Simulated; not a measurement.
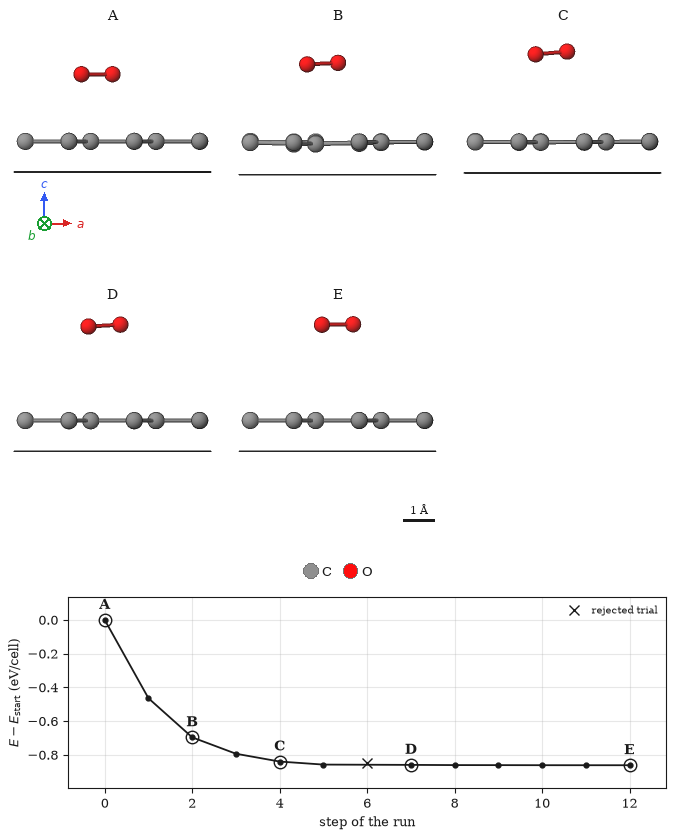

Frames of a constrained relaxation of a slab of composition C9O (cut from the R-3m phase), marked on the history of the run. Style: ball-and-stick. Shown: the cell of the calculation, outlined in the plane, without the vacuum (origin shifted), along the b axis.

Case: 1 O2 a cell, flat, over a hollow C-C site. The slab is the (0 0 1) face of C with O2 on it. 1 atoms are held fixed.

The calculation used DFT PBE+D3(BJ), scalar-relativistic, plane waves, PAW. (plane-wave cutoff 420 eV; k-point mesh 3 × 3 × 1; occupations gaussian; smearing width 0.05 eV; collinear spin; dipole correction; atoms relaxed in a fixed cell; force threshold 0.04 eV/Å; at most 100 steps)

### What happens along the run?

The energy falls by 0.861 eV per cell of the calculation in 11 accepted moves (12 points after the start). Largest force component: 1.6 eV/Å at the start, 0.017 eV/Å at the end. The line search rejected the trial step at point 6 of the run, counted from 0. The largest moves, 1.13 Å, are those of O atoms. By element the largest moves are O 1.13 Å, C 0.01 Å. The lattice vectors keep their values. Near-neighbour distances that change, for instance: O–O 1.235 → 1.225 Å. Cost: 15 min on 2 threads of Arm Neoverse V1, on a shared host, peak memory 1.3 GiB. From step 0 to 2: an O atom moves most (0.37 Å), energy −0.696 eV per cell of the calculation. From step 2 to 4: an O atom moves most (0.40 Å), energy −0.143 eV per cell of the calculation. From step 4 to 7: an O atom moves most (0.25 Å), energy −19.8 meV per cell of the calculation. From step 7 to 12: O atoms move most (0.31 Å), energy −2.0 meV per cell of the calculation.

| step | E − E(0), meV/atom | largest force component, eV/Å | note |
| --- | --- | --- | --- |
| 0 | 0.00 | 1.6446 |  |
| 1 | -23.21 | 0.8359 |  |
| 2 | -34.78 | 0.3723 |  |
| 3 | -39.64 | 0.2030 |  |
| 4 | -41.95 | 0.0956 |  |
| 5 | -42.85 | 0.0972 |  |
| 6 | -42.43 | 1.0727 | rejected |
| 7 | -42.94 | 0.0406 |  |
| 8 | -43.00 | 0.0099 |  |
| 9 | -43.01 | 0.0064 |  |
| 10 | -43.03 | 0.0584 |  |
| 11 | -43.04 | 0.0375 |  |
| 12 | -43.04 | 0.0168 |  |

Limits of the set-up: the periodic images lie only 7.4 Å apart, so the values are limited by the cell's size.
